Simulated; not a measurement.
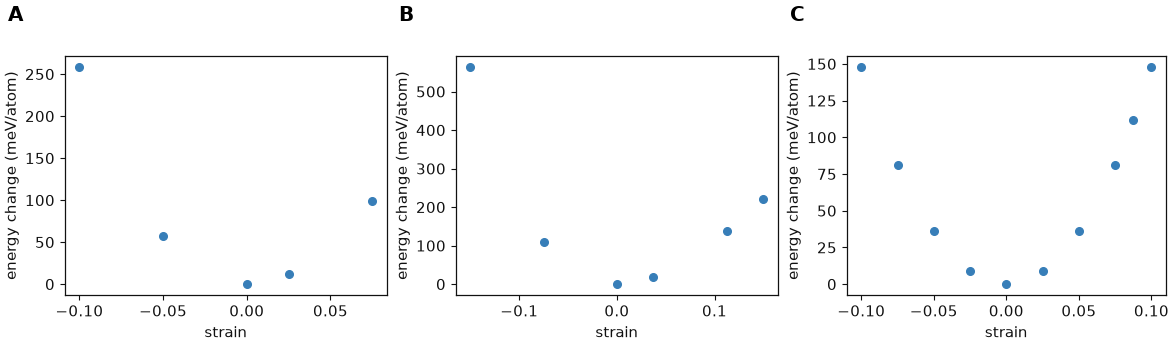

Each panel shows the energy change against strain for one of these solids: Nb₂O₅, C2 (No. 5), 11.4 Å³/atom, strain pattern [0, 0, 1, 0, 0, 0]; SiGe, P6_3mc (No. 186), 21.3 Å³/atom, strain pattern [0, 0, 1, 0, 0, 0]; TiAl, P4/mmm (No. 123), 16.3 Å³/atom, strain pattern [1, -1, 0, 0, 0, 0].

Calculation: homogeneous strain of a crystal along one Voigt pattern with engineering shear, fractional coordinates fixed, by plane-wave density functional theory with PAW datasets, free energies less that of the undisturbed cell, pressure positive in compression; scalar-relativistic. Level: r2SCAN, no spin polarisation.

### Match the panels to the solids.

A is Nb₂O₅ (energy change from 0 meV/atom to 258 meV/atom); B is SiGe (energy change from 0 meV/atom to 564 meV/atom); C is TiAl (energy change from 0 meV/atom to 148 meV/atom).

For SiGe, limits of the calculation: gap closes along the scan on a mesh chosen for the insulator.

For TiAl, limits of the calculation: reference crystal is not relaxed.

Cost: 17 of the runs behind this (r2SCAN single point; inputs of 2 to 7 atoms) took 20 to 70 s of wall time each (median 46 s), on 1 to 2 threads of Arm Neoverse V2 or Intel Xeon at 2.5 GHz (Skylake/Cascade Lake). The hosts were shared, and the program was a development build.
